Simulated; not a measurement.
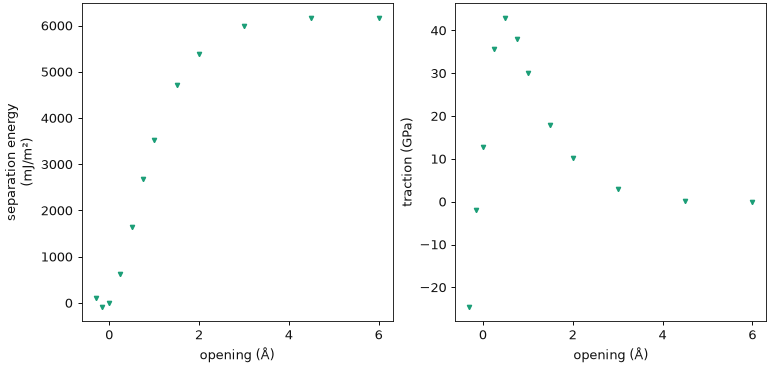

Separation energy and traction against opening for W, space group Fm-3m (No. 225).

The energy levels off at about 6170 mJ/m², the work of separating the two rigid halves, or 3090 mJ/m² for each new face on average. The energy falls towards negative values, so the start isn't a stationary minimum along this path. The separation energy is 105.3 mJ/m² at opening −0.30 Å and 6172.7 mJ/m² at 6.00 Å; the lowest computed point is at opening −0.15 Å (−78.1 mJ/m²). The traction goes from −24.49 GPa at opening −0.30 Å to 0.01 GPa at 6.00 Å, not monotonically, with a high of 42.99 GPa at 0.50 Å. The greatest sampled traction is 43 GPa.

Computed with an electronic-structure code: rigid opening of a crystal across a plane by lengthening cell vector c along the normal, one cut a cell, unrelaxed, by plane-wave density functional theory with PAW datasets, free energies less that of the undisturbed cell; scalar-relativistic. Level: PBEsol, no spin polarisation.

```tsv
setting	value
wave cutoff	420 eV
k mesh	19×19×4
occupations	Gaussian
smearing width	0.15 eV
k shift	(0, 0, 0) (mesh steps)
start	as given
height of the cut	0 (fraction of cell vector c)
```

Structure:
```xyz
6
Lattice="2.0300 -2.0300 0.0000 2.0300 0.0000 -2.0300 8.1200 8.1200 8.1200" Properties=species:S:1:pos:R:3 pbc="T T T"
W     3.3832   -0.6768   -0.6768
W     7.4432    7.4432    7.4432
W     3.3832    1.3532    1.3532
W     7.4432    3.3832    3.3832
W     3.3832    3.3832    3.3832
W     7.4432    5.4132    5.4132
```

Note: reference crystal is not relaxed.

Time and hardware: 12 of the runs behind this (PBEsol single point; inputs of 6 atoms) took 18 to 58 s of wall time each (median 28 s), on 2 threads of Intel Xeon Platinum 8259CL (Skylake/Cascade Lake). Launch command: `dft run input.yaml --threads 2 --pin off --max-ram 5120MiB --backend cpu --events-out ev --progress --plain --runs-dir out`. The hosts were shared, and the program was a development build.
